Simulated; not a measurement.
**Geometry relaxation of SiO2 (part 1 of 4)**

- system: SiO2 (slab, 24 atoms in the cell)
- method: DFT PBE, scalar-relativistic, plane waves, PAW

The structure derives from an entry of the Crystallography Open Database. The run did not end well. It belongs to a series of runs on one base structure; here: (1 1 0) slab, atoms relaxed.

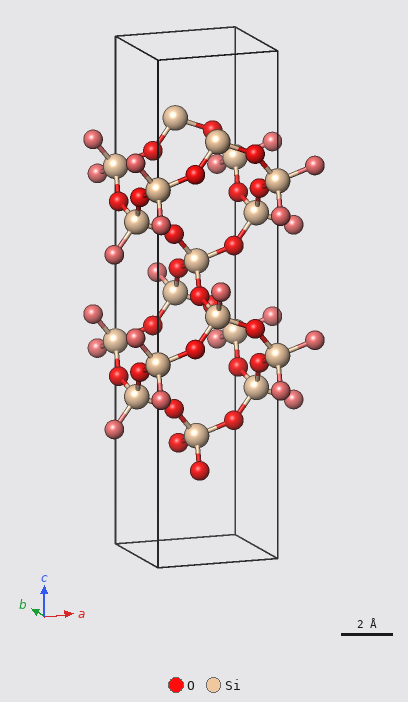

Fig. 1: The starting structure (ball-and-stick view of the cell of the calculation, with the vacuum cut short, seen slightly off an axis; neighbours outside the cell are drawn fainter). An atom can appear more than once, as a periodic image.

**The input**
```yaml
crystal:
  lattice:
    - [5.123051209, 0.0, 0.0]
    - [0.1908146745, 5.1194964059, 0.0]
    - [0.0, 0.0, 28.6562019935]
  atoms:
    - { symbol: O, position: [0.4539943699, 0.2960056301, 0.2617234483] }
    - { symbol: O, position: [0.4539943699, 0.7960056301, 0.284549124] }
    - { symbol: Si, position: [0.5, 0.5, 0.3041456372] }
    - { symbol: O, position: [0.7960056301, 0.4539943699, 0.3237421503] }
    - { symbol: O, position: [0.2960056301, 0.4539943699, 0.3465678261] }
    - { symbol: Si, position: [0.0, 0.5, 0.3661643393] }
    - { symbol: O, position: [0.9539943699, 0.7960056301, 0.3857608524] }
    - { symbol: O, position: [0.9539943699, 0.2960056301, 0.4085865282] }
    - { symbol: Si, position: [0.0, 0.0, 0.4281830413] }
    - { symbol: O, position: [0.2960056301, 0.9539943699, 0.4477795545] }
    - { symbol: O, position: [0.7960056301, 0.9539943699, 0.4706052302] }
    - { symbol: Si, position: [0.5, 0.0, 0.4902017434] }
    - { symbol: O, position: [0.4539943699, 0.2960056301, 0.5097982566] }
    - { symbol: O, position: [0.4539943699, 0.7960056301, 0.5326239323] }
    - { symbol: Si, position: [0.5, 0.5, 0.5522204455] }
    - { symbol: O, position: [0.7960056301, 0.4539943699, 0.5718169587] }
    - { symbol: O, position: [0.2960056301, 0.4539943699, 0.5946426344] }
    - { symbol: Si, position: [0.0, 0.5, 0.6142391476] }
    - { symbol: O, position: [0.9539943699, 0.7960056301, 0.6338356607] }
    - { symbol: O, position: [0.9539943699, 0.2960056301, 0.6566613365] }
    - { symbol: Si, position: [0.0, 0.0, 0.6762578497] }
    - { symbol: O, position: [0.2960056301, 0.9539943699, 0.6958543628] }
    - { symbol: O, position: [0.7960056301, 0.9539943699, 0.7186800386] }
    - { symbol: Si, position: [0.5, 0.0, 0.7382765517] }
basis:
  ecutwfc: 420
kpoints:
  mp_grid: { grid: [5, 5, 1] }
hamiltonian:
  xc: pbe
scf:
  occupations: { method: gaussian, width: 0.05 }
output:
  forces: true
  eigenvalues: true
relax:
  adjacent_minimum: "off"
  f_tol: 0.02
  max_steps: 60
efield:
  axis: 3
  dipole_correction: true
  ramp_width: 0.04
```

Hardware: 2 threads of Arm Neoverse V2, 24 GiB of memory available, shared host.

Launch command:
```bash
dft run input.yaml --threads 2 --pin off --max-ram 5120MiB --backend cpu --events-out ev --progress --plain --runs-dir out
```

**Output**
```
Engine: dft, aarch64-unknown-linux-gnu
Pseudopotentials: kind: paw
Pseudopotential: O, paw, valence charge 6, recommended cutoff 420 eV (normal), O.paw
Pseudopotential: Si, paw, valence charge 4, recommended cutoff 420 eV (normal), Si.paw
Functional definition: PBE
  parameter kappa = 0.804
  parameter beta = 0.06672455060314922
  exchange = pbe_x(kappa = kappa, mu = beta*pi^2/3)
  correlation = pbe_c(beta = beta)
Crystal: 24 atoms, lattice volume = 751.579 Å³
Basis set: ecut = 420 eV, 14745 PW (Γ), exchange–correlation on 72×72×384 points (8 copies of the dense FFT grid, shifted against one another)
Bands: 88, of which v1, the nominal top of the filled ones, is band 64 counted from 1 (63 counted from 0)
Symmetry: 1 space group operations
Space group: P1 (ITA 1), of the structure as read, at distance tolerance 9.1e-5 Å
k-points: 13 of 25 (time reversal used)
Non-local potential: O, projectors of the file, l = 0: 2, l = 1: 2, l = 2: 1
Non-local potential: Si, projectors of the file, l = 0: 2, l = 1: 2, l = 2: 2
PAW form: soft (Blöchl's): semilocal exchange-correlation on the pseudo side does not see the compensation charge
PAW one-centre angular grid: O, 110 points (default); XC on 64 Gauss nodes
PAW one-centre angular grid: Si, 110 points (default); XC on 64 Gauss nodes
Initial density: superposition of atomic densities (neutral atoms: chi_scale 0, normalization atom), corrected by the library's trained network
Initial wavefunctions: pseudopotential atomic-orbital guess
Functional: x = pbe(κ = 0.804, μ = 0.2195149727645171), c = pbe(β = 0.06672455060314922)
SCF iter   1: F=—  HF=-14182.769466 eV  |F-HF|=—  |Δ(HF+E_count)|=         —  Δρ=6.55e-3  dr2=7.86e-1  ethr=1.77e-3  p=0.582 e·Å  D=1.40e-1 V/Å  ΔV_dip=-4.01 eV  dr2_dipole=1.78e-1  V_vac-E_F(+/−)=5.04/9.06 eV  ⟨swp⟩=7.5  Hψ=5919  notcnv=0  defer=179
efield: sawtooth ramp at fractional position 0.9800 (placed from the atoms, in the widest stretch of the axis that holds none; the zero of the levels goes with the place), width 0.0400; the density the first Hamiltonian is built on has a dipole p = 0.582 e·Å; the dipole correction subtracts the counter field D = 1.40e-1 V/Å, which shifts the + side's vacuum level by -4.01 eV against the − side's; the planar-averaged density in the ramp window peaks in size at 6.6e-6 e/Å³
preconditioner: auto → LDOS  [metal: Δε(μ)=0.014 eV  Ē_g=15.030 eV  σ=0.050 eV  W_gap=0.16  n_scr=118 (ndim 8)  ℏωp=15.3 eV  f_vac=0.550  D(μ)=15.37/eV (n_scr^D=100)  β→1.0]
SCF iter   2: F=—  HF=-14187.962925 eV  |F-HF|=—  |Δ(HF+E_count)|=    5.19e0  Δρ=3.72e-2  dr2=1.02e2  ethr=6.14e-4  p=-0.023 e·Å  D=-5.42e-3 V/Å  ΔV_dip=0.16 eV  dr2_dipole=8.84e1  V_vac-E_F(+/−)=7.72/7.56 eV  ⟨swp⟩=4.5  Hψ=2166  notcnv=0  defer=241  recentre
preconditioner: auto → Resta (q_TF=auto, 2.031 Å⁻¹)  ε∞=2.0  [insulator: Δε(μ)=2.077 eV  Ē_g=15.559 eV  σ=0.050 eV  W_gap=1.00  n_scr=118 (ndim 8)  ℏωp=15.3 eV  f_vac=0.548  D(μ)=0.00/eV (n_scr^D=0)  ε∞_Penn≈2.0  vacuum switching on, ρ_ref=1.8e-2 e/Å³  β→0.5]
SCF iter   3: F=—  HF=-14182.748825 eV  |F-HF|=—  |Δ(HF+E_count)|=    5.21e0  Δρ=5.06e-3  dr2=5.60e-1  ethr=6.14e-4  p=0.586 e·Å  D=1.41e-1 V/Å  ΔV_dip=-4.05 eV  dr2_dipole=1.61e-1  V_vac-E_F(+/−)=5.02/9.07 eV  ⟨swp⟩=3.6  Hψ=1972  notcnv=0  defer=245
SCF iter   4: F=—  HF=-14182.720905 eV  |F-HF|=—  |Δ(HF+E_count)|=   2.79e-2  Δρ=6.97e-3  dr2=7.82e-1  ethr=4.37e-4  p=0.582 e·Å  D=1.40e-1 V/Å  ΔV_dip=-4.02 eV  dr2_dipole=1.79e-1  V_vac-E_F(+/−)=5.10/9.12 eV  ⟨swp⟩=2.0  Hψ=1342  notcnv=0  defer=243
SCF iter   5: F=—  HF=-14182.665187 eV  |F-HF|=—  |Δ(HF+E_count)|=   5.57e-2  Δρ=3.25e-3  dr2=2.88e-1  ethr=4.37e-4  p=0.566 e·Å  D=1.36e-1 V/Å  ΔV_dip=-3.91 eV  dr2_dipole=1.33e-1  V_vac-E_F(+/−)=5.24/9.15 eV  ⟨swp⟩=1.6  Hψ=1338  notcnv=0  defer=243
SCF iter   6: F=—  HF=-14182.607216 eV  |F-HF|=—  |Δ(HF+E_count)|=   5.80e-2  Δρ=2.18e-3  dr2=1.31e-1  ethr=2.25e-4  p=0.516 e·Å  D=1.24e-1 V/Å  ΔV_dip=-3.56 eV  dr2_dipole=9.11e-2  V_vac-E_F(+/−)=5.64/9.21 eV  ⟨swp⟩=2.0  Hψ=1055  notcnv=0  defer=243
SCF iter   7: F=—  HF=-14182.589289 eV  |F-HF|=—  |Δ(HF+E_count)|=   1.79e-2  Δρ=9.04e-3  dr2=5.61e0  ethr=1.02e-4  p=0.398 e·Å  D=9.57e-2 V/Å  ΔV_dip=-2.74 eV  dr2_dipole=4.86e0  V_vac-E_F(+/−)=6.46/9.21 eV  ⟨swp⟩=2.4  Hψ=1382  notcnv=0  defer=243  recentre
SCF iter   8: F=—  HF=-14182.567914 eV  |F-HF|=—  |Δ(HF+E_count)|=   2.14e-2  Δρ=2.19e-3  dr2=6.07e-2  ethr=1.02e-4  p=0.424 e·Å  D=1.02e-1 V/Å  ΔV_dip=-2.92 eV  dr2_dipole=4.09e-2  V_vac-E_F(+/−)=6.32/9.24 eV  ⟨swp⟩=2.0  Hψ=914  notcnv=0  defer=243
SCF iter   9: F=—  HF=-14182.572348 eV  |F-HF|=—  |Δ(HF+E_count)|=   4.43e-3  Δρ=1.34e-3  dr2=5.88e-2  ethr=4.75e-5  p=0.440 e·Å  D=1.06e-1 V/Å  ΔV_dip=-3.04 eV  dr2_dipole=4.79e-2  V_vac-E_F(+/−)=6.21/9.25 eV  ⟨swp⟩=1.1  Hψ=1163  notcnv=0  defer=242
SCF iter  10: F=—  HF=-14182.571896 eV  |F-HF|=—  |Δ(HF+E_count)|=   4.51e-4  Δρ=1.02e-3  dr2=6.03e-2  ethr=4.59e-5  p=0.439 e·Å  D=1.06e-1 V/Å  ΔV_dip=-3.03 eV  dr2_dipole=5.11e-2  V_vac-E_F(+/−)=6.22/9.25 eV  ⟨swp⟩=1.2  Hψ=1068  notcnv=0  defer=240
SCF iter  11: F=—  HF=-14182.570770 eV  |F-HF|=—  |Δ(HF+E_count)|=   1.13e-3  Δρ=8.93e-4  dr2=5.60e-2  ethr=4.59e-5  p=0.437 e·Å  D=1.05e-1 V/Å  ΔV_dip=-3.01 eV  dr2_dipole=4.84e-2  V_vac-E_F(+/−)=6.24/9.25 eV  ⟨swp⟩=1.0  Hψ=902  notcnv=0  defer=240
SCF iter  12: F=—  HF=-14182.567399 eV  |F-HF|=—  |Δ(HF+E_count)|=   3.37e-3  Δρ=8.64e-4  dr2=5.14e-2  ethr=4.38e-5  p=0.427 e·Å  D=1.03e-1 V/Å  ΔV_dip=-2.94 eV  dr2_dipole=4.46e-2  V_vac-E_F(+/−)=6.31/9.25 eV  ⟨swp⟩=1.0  Hψ=902  notcnv=0  defer=240
SCF iter  13: F=—  HF=-14182.566066 eV  |F-HF|=—  |Δ(HF+E_count)|=   1.33e-3  Δρ=8.65e-4  dr2=4.22e-2  ethr=4.02e-5  p=0.422 e·Å  D=1.02e-1 V/Å  ΔV_dip=-2.91 eV  dr2_dipole=3.63e-2  V_vac-E_F(+/−)=6.34/9.25 eV  ⟨swp⟩=1.0  Hψ=902  notcnv=0  defer=240
SCF iter  14: F=—  HF=-14182.565230 eV  |F-HF|=—  |Δ(HF+E_count)|=   8.36e-4  Δρ=4.98e-4  dr2=1.62e-2  ethr=3.30e-5  p=0.419 e·Å  D=1.01e-1 V/Å  ΔV_dip=-2.89 eV  dr2_dipole=1.38e-2  V_vac-E_F(+/−)=6.36/9.25 eV  ⟨swp⟩=1.0  Hψ=902  notcnv=0  defer=240
SCF iter  15: F=—  HF=-14182.568736 eV  |F-HF|=—  |Δ(HF+E_count)|=   3.51e-3  Δρ=3.26e-3  dr2=7.35e-1  ethr=1.27e-5  p=0.409 e·Å  D=9.85e-2 V/Å  ΔV_dip=-2.82 eV  dr2_dipole=6.35e-1  V_vac-E_F(+/−)=6.42/9.24 eV  ⟨swp⟩=1.0  Hψ=902  notcnv=0  defer=240  recentre
SCF iter  16: F=—  HF=-14182.565007 eV  |F-HF|=—  |Δ(HF+E_count)|=   3.73e-3  Δρ=8.13e-5  dr2=4.45e-4  ethr=1.27e-5  p=0.417 e·Å  D=1.00e-1 V/Å  ΔV_dip=-2.87 eV  dr2_dipole=3.89e-4  V_vac-E_F(+/−)=6.38/9.25 eV  ⟨swp⟩=1.0  Hψ=1163  notcnv=0  defer=240
SCF iter  17: F=—  HF=-14182.566195 eV  |F-HF|=—  |Δ(HF+E_count)|=   1.19e-3  Δρ=1.57e-4  dr2=1.72e-3  ethr=3.48e-7  p=0.416 e·Å  D=1.00e-1 V/Å  ΔV_dip=-2.87 eV  dr2_dipole=1.49e-3  V_vac-E_F(+/−)=6.38/9.25 eV  ⟨swp⟩=1.0  Hψ=1023  notcnv=0  defer=240
SCF iter  18: F=—  HF=-14182.566220 eV  |F-HF|=—  |Δ(HF+E_count)|=   2.48e-5  Δρ=2.24e-4  dr2=3.54e-3  ethr=3.48e-7  p=0.417 e·Å  D=1.00e-1 V/Å  ΔV_dip=-2.88 eV  dr2_dipole=3.08e-3  V_vac-E_F(+/−)=6.37/9.25 eV  ⟨swp⟩=1.0  Hψ=900  notcnv=0  defer=240
SCF iter  19: F=-14182.566179 eV  HF=-14182.566179 eV  |F-HF|=3.75e-7  |Δ(HF+E_count)|=   4.10e-5  Δρ=3.98e-6  dr2=2.56e-7  ethr=7.81e-9  p=0.416 e·Å  D=1.00e-1 V/Å  ΔV_dip=-2.87 eV  dr2_dipole=1.60e-7  V_vac-E_F(+/−)=6.38/9.25 eV  ⟨swp⟩=18.6  Hψ=7436  notcnv=0
SCF 1 converged in 19 iterations: F = -14182.566179 eV  dr2 = 2.56e-7
  greatest PAW one-centre occupation: 0.883 electrons in one spin orbital (limit 2), on the O atom at site 0 (counted from 0), in its partial waves of l = 0
relax step   1: F+E_penalty+E_count = -14182.56617886 eV  Δ(F+E_penalty+E_count) = +0.000e0 eV  max|allowed force component| = 1.615e0 eV/Å  Δτ_max = 0.0000 Å  (19 SCF iters, dr2 threshold 1.00e-5 eV, accepted)
Initial density: handed on by an earlier stage of this run
Initial wavefunctions: those handed on with the density
iter 1 solved again at ethr=2.79e-4 eV; its pass at ethr=3.10e-3 eV (dr2=3.57e-1 eV) is discarded
SCF iter   1: F=—  HF=-14182.803349 eV  |F-HF|=—  |Δ(HF+E_count)|=         —  Δρ=1.10e-2  dr2=3.52e-1  ethr=2.79e-4  p=0.416 e·Å  D=1.00e-1 V/Å  ΔV_dip=-2.87 eV  dr2_dipole=2.31e-2  V_vac-E_F(+/−)=6.40/9.27 eV  ⟨swp⟩=1.5  Hψ=3707  notcnv=0  defer=239
efield: sawtooth ramp at fractional position 0.9800 (handed on by an earlier solve), width 0.0400; the density the first Hamiltonian is built on has a dipole p = 0.416 e·Å; the dipole correction subtracts the counter field D = 1.00e-1 V/Å, which shifts the + side's vacuum level by -2.87 eV against the − side's; the planar-averaged density in the ramp window peaks in size at 3.4e-6 e/Å³
preconditioner: auto → LDOS  [metal: Δε(μ)=0.012 eV  Ē_g=15.142 eV  σ=0.050 eV  W_gap=0.13  n_scr=118 (ndim 8)  ℏωp=15.3 eV  f_vac=0.547  D(μ)=16.33/eV (n_scr^D=114)  β→1.0]
SCF iter   2: F=—  HF=-14182.744902 eV  |F-HF|=—  |Δ(HF+E_count)|=   5.84e-2  Δρ=5.71e-3  dr2=3.27e-1  ethr=2.75e-4  p=0.413 e·Å  D=9.95e-2 V/Å  ΔV_dip=-2.85 eV  dr2_dipole=1.90e-1  V_vac-E_F(+/−)=6.43/9.28 eV  ⟨swp⟩=3.0  Hψ=1679  notcnv=0  defer=239
SCF iter   3: F=—  HF=-14182.712402 eV  |F-HF|=—  |Δ(HF+E_count)|=   3.25e-2  Δρ=8.03e-4  dr2=2.50e-3  ethr=2.56e-4  p=0.418 e·Å  D=1.01e-1 V/Å  ΔV_dip=-2.88 eV  dr2_dipole=5.86e-5  V_vac-E_F(+/−)=6.41/9.30 eV  ⟨swp⟩=2.1  Hψ=1616  notcnv=0  defer=239
SCF iter   4: F=—  HF=-14182.714900 eV  |F-HF|=—  |Δ(HF+E_count)|=   2.50e-3  Δρ=4.34e-4  dr2=1.08e-3  ethr=1.95e-6  p=0.419 e·Å  D=1.01e-1 V/Å  ΔV_dip=-2.89 eV  dr2_dipole=2.10e-5  V_vac-E_F(+/−)=6.41/9.30 eV  ⟨swp⟩=2.0  Hψ=1873  notcnv=0  defer=239
SCF iter   5: F=—  HF=-14182.714972 eV  |F-HF|=—  |Δ(HF+E_count)|=   7.21e-5  Δρ=3.54e-4  dr2=1.06e-3  ethr=8.45e-7  p=0.420 e·Å  D=1.01e-1 V/Å  ΔV_dip=-2.89 eV  dr2_dipole=4.32e-4  V_vac-E_F(+/−)=6.42/9.31 eV  ⟨swp⟩=2.2  Hψ=1530  notcnv=0  defer=239
SCF iter   6: F=—  HF=-14182.714956 eV  |F-HF|=—  |Δ(HF+E_count)|=   1.69e-5  Δρ=1.79e-4  dr2=5.32e-4  ethr=8.27e-7  p=0.420 e·Å  D=1.01e-1 V/Å  ΔV_dip=-2.90 eV  dr2_dipole=2.61e-4  V_vac-E_F(+/−)=6.42/9.31 eV  ⟨swp⟩=1.0  Hψ=1002  notcnv=0  defer=239
SCF iter   7: F=—  HF=-14182.715048 eV  |F-HF|=—  |Δ(HF+E_count)|=   9.29e-5  Δρ=1.91e-4  dr2=3.19e-4  ethr=4.16e-7  p=0.420 e·Å  D=1.01e-1 V/Å  ΔV_dip=-2.90 eV  dr2_dipole=9.37e-5  V_vac-E_F(+/−)=6.42/9.31 eV  ⟨swp⟩=2.0  Hψ=1412  notcnv=0  defer=239
SCF iter   8: F=-14182.714950 eV  HF=-14182.715047 eV  |F-HF|=9.63e-5  |Δ(HF+E_count)|=   1.67e-6  Δρ=6.93e-5  dr2=8.98e-5  ethr=7.81e-8  p=0.421 e·Å  D=1.01e-1 V/Å  ΔV_dip=-2.90 eV  dr2_dipole=4.17e-5  V_vac-E_F(+/−)=6.42/9.32 eV  ⟨swp⟩=16.7  Hψ=7620  notcnv=0
SCF 2 converged in 8 iterations: F = -14182.714950 eV  dr2 = 8.98e-5
relax step   2: F+E_penalty+E_count = -14182.71495049 eV  Δ(F+E_penalty+E_count) = -1.488e-1 eV  max|allowed force component| = 1.014e0 eV/Å  Δτ_max = 0.1938 Å  (8 SCF iters, dr2 threshold 1.00e-4 eV, accepted)
[... from here on the SCF iterations and repeated set-up lines of each step are left out, up to the last step ...]
SCF 3 converged in 16 iterations: F = -14182.852246 eV  dr2 = 1.99e-6
relax step   3: F+E_penalty+E_count = -14182.85224553 eV  Δ(F+E_penalty+E_count) = -1.373e-1 eV  max|allowed force component| = 5.714e-1 eV/Å  Δτ_max = 0.1946 Å  (16 SCF iters, dr2 threshold 6.43e-5 eV, accepted)
SCF 4 converged in 29 iterations: F = -14182.917326 eV  dr2 = 1.03e-5
relax step   4: F+E_penalty+E_count = -14182.91732645 eV  Δ(F+E_penalty+E_count) = -6.508e-2 eV  max|allowed force component| = 7.862e-1 eV/Å  Δτ_max = 0.2000 Å  (29 SCF iters, dr2 threshold 1.00e-4 eV, accepted)
SCF 5 converged in 38 iterations: F = -14183.037992 eV  dr2 = 1.07e-6
relax step   5: F+E_penalty+E_count = -14183.03799213 eV  Δ(F+E_penalty+E_count) = -1.207e-1 eV  max|allowed force component| = 1.488e0 eV/Å  Δτ_max = 0.1952 Å  (38 SCF iters, dr2 threshold 1.00e-4 eV, accepted)
SCF 6 converged in 37 iterations: F = -14183.413466 eV  dr2 = 1.21e-8
relax step   6: F+E_penalty+E_count = -14183.41346555 eV  Δ(F+E_penalty+E_count) = -3.755e-1 eV  max|allowed force component| = 2.347e0 eV/Å  Δτ_max = 0.1953 Å  (37 SCF iters, dr2 threshold 1.00e-4 eV, accepted)
SCF 7 converged in 7 iterations: F = -14183.884014 eV  dr2 = 3.93e-6
relax step   7: F+E_penalty+E_count = -14183.88401365 eV  Δ(F+E_penalty+E_count) = -4.705e-1 eV  max|allowed force component| = 1.020e0 eV/Å  Δτ_max = 0.1927 Å  (7 SCF iters, dr2 threshold 1.00e-4 eV, accepted)
SCF 8 converged in 6 iterations: F = -14183.873464 eV  dr2 = 3.16e-5
```

The PBE relaxation behind this (24 atoms in its input) was stopped at its time limit after 27 min of wall time on 2 threads of Arm Neoverse V2. The machine was shared, and the program was a development build.
